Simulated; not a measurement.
**Run report: MoSe₂, single-point calculation (part 2 of 2)**

Continued. System: MoSe₂ (P6₃/mmc, 6 atoms in the cell). Method: DFT PBEsol+U, scalar-relativistic, plane waves, PAW, Ueff = 1 eV on Mo atom 1 d; Ueff = 1 eV on Mo atom 2 d, spin-polarised; cutoff 420 eV, 7×7×2 k-mesh, Gaussian smearing of 0.05 eV, collinear spins. The structure derives from an entry of the Crystallography Open Database. It belongs to a series of runs on one base structure; here: antiferromagnetic start, free.

Geometry of the input (Å; fractional positions):
```
3.2880  0.0000  0.0000
-1.6440  2.8475  0.0000
0.0000  0.0000  12.9000
Mo 0.3333  0.6667  0.2500
Mo 0.6667  0.3333  0.7500
Se 0.3333  0.6667  0.6250
Se 0.6667  0.3333  0.1250
Se 0.3333  0.6667  0.8750
Se 0.6667  0.3333  0.3750
```

```
SCF converged after 20 iterations
Magnetization: 0.0000 μB (46.0000 up, 46.0000 down)
Absolute magnetization: 0.0000 μB (∫|ρ↑−ρ↓|, with the PAW one-centre terms)
Spin contamination: 0.0000 ħ² per cell (⟨S²⟩ above its minimum at these occupations)
Per-site moments (μB) at R_I (Å): [(1.2768186510602922e-6, 1.0274317352800983), (-1.2768827556598334e-6, 1.0274317352800983), (5.131687536619041e-7, 1.0274317352800986), (-5.132263899199784e-7, 1.0274317352800983), (5.13168753371499e-7, 1.0274317352800983), (-5.132263897039661e-7, 1.0274317352800986)]
Free energy (F): -31493.524106 eV
Harris-Foulkes:  -31493.524106 eV  (|F-HF|=1.38e-10)
Internal energy: -31493.524106 eV  (E = F + TS)
E sigma→0 (E₀):  -31493.524106 eV
Fermi energy:    12.923987 eV
--- Per-component energies (eV) ---
  E_band       = -1641.029112
  E_kinetic    = 1364.311347
  E_local      = -12159.371818  (includes V_loc(G=0)·N_el)
  E_nonlocal   = -2079.429220
  E_hartree    = 5754.190180
  E_xc         = -782.022223
  E_vxc        = -854.437397  (∫ρ·V_xc dr)
  E_hubbard    = 2.478071  (on-site DFT+U / exact-exchange correction)
  E_vhub       = -0.370183  (the Hubbard potential's part of the band-sum identity)
  E_paw        = -13759.763753  (= ΣΔE_a)
  E_vpaw       = 579.889581  (= ΣTr[D̂ρ^β])
  E_aug_tail   = -0.002313  (compensation charges beyond the density's cutoff)
  E_ewald      = -9838.366777
  E_core_change = 4.452400  (= ΣΔE_core)
  E_smearing   = -0.000000  (= −TS)
  E_closure    = 0.000000  (closes the sum)
  Σ components = -31493.524106   (vs F -31493.524106, Δ=0.00e0)
--- Specified on-site occupations, and those of the state reported ---
  electrons in the specified blocks: 4.2000 specified, 10.6526 found
  site 1 (l=d) ↑: largest change of an orbital's occupation 0.5666; electrons 0.1000 specified, 2.6632 found; spectral distance 1.1487
  site 0 (l=d) ↓: largest change of an orbital's occupation 0.5666; electrons 0.1000 specified, 2.6632 found; spectral distance 1.1487
  site 1 (l=d) ↓: largest change of an orbital's occupation 0.5215; electrons 2.0000 specified, 2.6632 found; spectral distance 1.0282
  site 0 (l=d) ↑: largest change of an orbital's occupation 0.5215; electrons 2.0000 specified, 2.6632 found; spectral distance 1.0282
--- Forces (eV/Å), atoms counted from 1 ---
  atom   1  Mo    -0.00000000     0.00000022     0.00000000
  atom   2  Mo     0.00000000    -0.00000022     0.00000000
  atom   3  Se     0.00000000    -0.00000012    -0.78655488
  atom   4  Se    -0.00000000     0.00000012    -0.78655645
  atom   5  Se     0.00000000    -0.00000012     0.78655488
  atom   6  Se    -0.00000000     0.00000012     0.78655645
  max |Σ_I F_I| component: 2.43e-9 eV/Å
--- Stress (GPa, compression-positive) ---
        1.247594       0.000000       0.000000
        0.000000       1.247594       0.000000
        0.000000       0.000000       6.869018
  P = ⅓ Tr σ = 3.1214 GPa (31.214 kbar)
--- Band table (eV; the first three rows and the last of 64) ---
  k-point 0 ↑: bands = ["-48.7231", "-48.7231", "-35.4807", "-35.4807", "-35.4807", "-35.4807", "-35.4802", "-35.4802", "-35.4802", "-35.4802", "-35.4404", "-35.4404", "-35.4402", "-35.4402", "-35.4390", "-35.4389", "-35.4388", "-35.4388", "-35.4242", "-35.4240", "-35.4209", "-35.4207", "-22.9275", "-22.9275", "-22.7480", "-22.7480", "-22.7480", "-22.7480", "-2.6431", "-2.4084", "-1.5274", "-1.1515", "5.7422", "6.7625", "9.1099", "9.4922", "9.4922", "9.5046", "9.5046", "10.5963", "10.5963", "10.6354", "10.6354", "11.3031", "11.5871", "12.4179", "14.8704", "14.8704", "14.9203", "14.9203", "15.1487", "15.1487", "15.3255", "15.3255", "17.5315", "17.9403", "20.2426", "20.4208"]
  k-point 1 ↑: bands = ["-48.7231", "-48.7231", "-35.4807", "-35.4807", "-35.4807", "-35.4807", "-35.4802", "-35.4802", "-35.4802", "-35.4802", "-35.4403", "-35.4403", "-35.4403", "-35.4403", "-35.4389", "-35.4389", "-35.4388", "-35.4388", "-35.4241", "-35.4241", "-35.4208", "-35.4208", "-22.9275", "-22.9275", "-22.7480", "-22.7480", "-22.7480", "-22.7480", "-2.5423", "-2.5423", "-1.3247", "-1.3247", "6.1681", "6.1681", "9.4983", "9.4983", "9.4983", "9.4983", "10.0572", "10.0572", "10.6158", "10.6158", "10.6159", "10.6159", "12.2278", "12.2278", "14.8871", "14.8871", "14.8871", "14.8871", "15.2449", "15.2449", "15.2449", "15.2449", "17.7680", "17.7680", "20.4125", "20.4125"]
  k-point 2 ↑: bands = ["-48.7184", "-48.7184", "-35.4805", "-35.4805", "-35.4803", "-35.4803", "-35.4799", "-35.4798", "-35.4794", "-35.4793", "-35.4405", "-35.4404", "-35.4403", "-35.4402", "-35.4394", "-35.4392", "-35.4390", "-35.4388", "-35.4238", "-35.4236", "-35.4204", "-35.4202", "-22.9152", "-22.9152", "-22.8023", "-22.8023", "-22.7601", "-22.7601", "-2.3582", "-2.1290", "-1.3719", "-1.0252", "6.0721", "7.0773", "8.6863", "8.8361", "8.8803", "9.6959", "9.7730", "9.8002", "10.1668", "10.2189", "10.6864", "11.3038", "11.7163", "11.9049", "14.2282", "14.3603", "14.6024", "14.6926", "14.7079", "14.9345", "15.2398", "15.3867", "18.8116", "19.2009", "20.6454", "21.3309"]
  k-point 31 ↓: bands = ["-48.7012", "-48.7012", "-35.4802", "-35.4802", "-35.4793", "-35.4793", "-35.4770", "-35.4770", "-35.4768", "-35.4768", "-35.4414", "-35.4414", "-35.4408", "-35.4408", "-35.4399", "-35.4399", "-35.4394", "-35.4394", "-35.4223", "-35.4222", "-35.4187", "-35.4187", "-22.9738", "-22.9738", "-22.8701", "-22.8701", "-22.8272", "-22.8272", "-1.0127", "-1.0127", "-0.5638", "-0.5638", "6.6732", "6.6732", "7.4260", "7.4260", "8.0490", "8.0490", "8.8744", "8.8744", "9.8012", "9.8012", "10.5183", "10.5183", "11.2302", "11.2302", "13.7530", "13.7530", "14.1480", "14.1480", "15.0307", "15.0307", "16.2107", "16.2107", "19.1518", "19.1518", "20.2343", "20.2343"]
Occupation matrices written to [file]
--- Löwdin populations: 6 sites ---
  site symbol       q [e]    m [muB]
     0     Mo     13.8031     0.0000
     1     Mo     13.8031    -0.0000
     2     Se     16.0119     0.0000
     3     Se     16.0119    -0.0000
     4     Se     16.0119     0.0000
     5     Se     16.0119    -0.0000
  spilling = 0.003764 (of n_electrons = 92.000000)
--- Occupation matrices: 2 shells (run DFT+U table (all-electron-ortho-atomic); ε = 4.73e-4) ---
  Mo0 d_4D: site group D3h (-6m2)
  Mo0 d_4D up     Tr n = 2.6632  λ = 0.497 0.497 0.541 0.541 0.587  [2× xz 0.50 E''(1.00) | 2× x2-y2 0.50 E'(1.00) | z2 1.00 A1'(1.00)]
  Mo0 d_4D dn     Tr n = 2.6632  λ = 0.497 0.497 0.541 0.541 0.587  [2× xz 0.50 E''(1.00) | 2× x2-y2 0.50 E'(1.00) | z2 1.00 A1'(1.00)]
  specified occupation → Mo0 d_4D up: matrix, ‖Δ‖_F = 1.0282, Tr Δ = -0.6632, displaced = 1.1435, d_λ = 1.0282; orbital distance = 0.7071
  specified occupation → Mo0 d_4D dn: matrix, ‖Δ‖_F = 1.1487, Tr Δ = -2.5632, displaced = 1.2816, d_λ = 1.1487; orbital distance = 0.0000
  Mo1 d_4D: site group D3h (-6m2)
  Mo1 d_4D up     Tr n = 2.6632  λ = 0.497 0.497 0.541 0.541 0.587  [2× xz 0.50 E''(1.00) | 2× x2-y2 0.50 E'(1.00) | z2 1.00 A1'(1.00)]
  Mo1 d_4D dn     Tr n = 2.6632  λ = 0.497 0.497 0.541 0.541 0.587  [2× xz 0.50 E''(1.00) | 2× x2-y2 0.50 E'(1.00) | z2 1.00 A1'(1.00)]
  specified occupation → Mo1 d_4D up: matrix, ‖Δ‖_F = 1.1487, Tr Δ = -2.5632, displaced = 1.2816, d_λ = 1.1487; orbital distance = 0.0000
  specified occupation → Mo1 d_4D dn: matrix, ‖Δ‖_F = 1.0282, Tr Δ = -0.6632, displaced = 1.1435, d_λ = 1.0282; orbital distance = 0.7071
  Tr n, λ and their labels are of the run-group-symmetrised matrices; stabiliser: 48 of 48 elements of G0×{1,Θ} (closed), max defect 2.1e-6 at τ = 1.0e-4
```

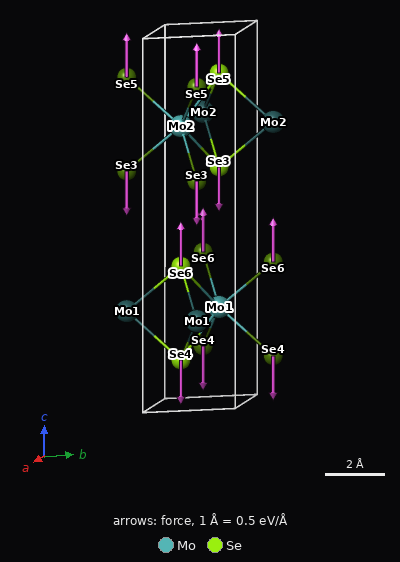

Forces on the atoms as pink arrows (ball-and-stick view of the cell of the calculation, seen slightly off an axis; neighbours outside the cell are drawn fainter; atoms are numbered from 1 in the order of the input). The largest act on all 4 Se atoms (0.79 eV/Å). The geometry is not a stationary point of this energy.

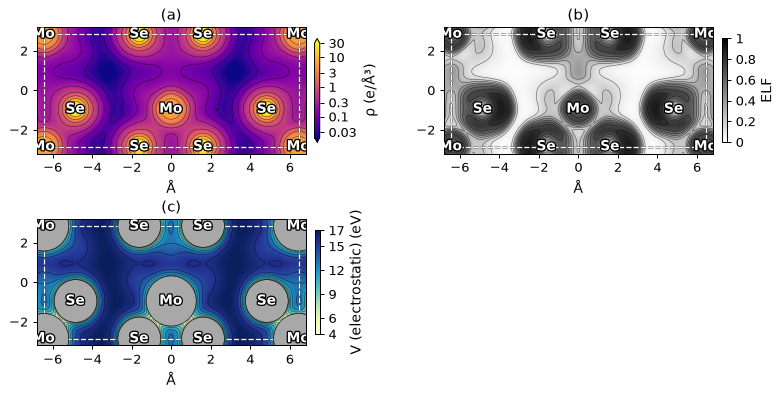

(a) valence charge density (pseudo); (b) electron localisation function; (c) electrostatic potential energy of an electron on the (110) plane of the conventional cell. Grey discs, where drawn, cover atomic cores. Atoms in the plane: Mo and Se. Mo–Se (2.49 Å): ρ is about 0.57 e/Å³ halfway; the ELF is about 0.50 at the midpoint. Away from the nuclei the density in this plane falls to 0.02 e/Å³ at its lowest. The strong features right at Mo lie inside the PAW spheres (semicore, d or f shells) and say nothing about bonding. Outside the cores the potential energy rises away from the atoms and is highest about 2.0 Å from the nearest atoms; outside the discs it spans about 12 eV, and its zero is arbitrary. The fields are those of the smooth PAW valence density.

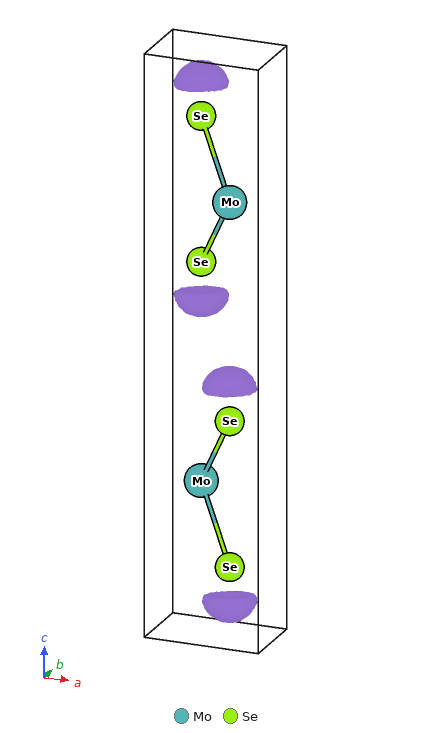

Isosurface of the electron localisation function at 0.85 (purple), seen slightly off an axis. Only the valence region is drawn (cores and ρ < 0.01 e/Å³ removed). Sticks mark near contacts. The outline is the cell set on symmetry axes. Values along some short contacts: Mo–Se (2.49 Å): the ELF is about 0.50 at the midpoint.

Timing: the run behind this (6 atoms in its input) took 21 s (wall time) on 4 threads of Intel Xeon at 2.6 GHz (Ice Lake), with a peak memory of 0.79 GiB. Launch command: `dft run input.yaml --threads 4 --pin off --max-ram 6144MiB --backend cpu --events-out ev --progress --plain --runs-dir out`. The host was shared, and the program was a development build.
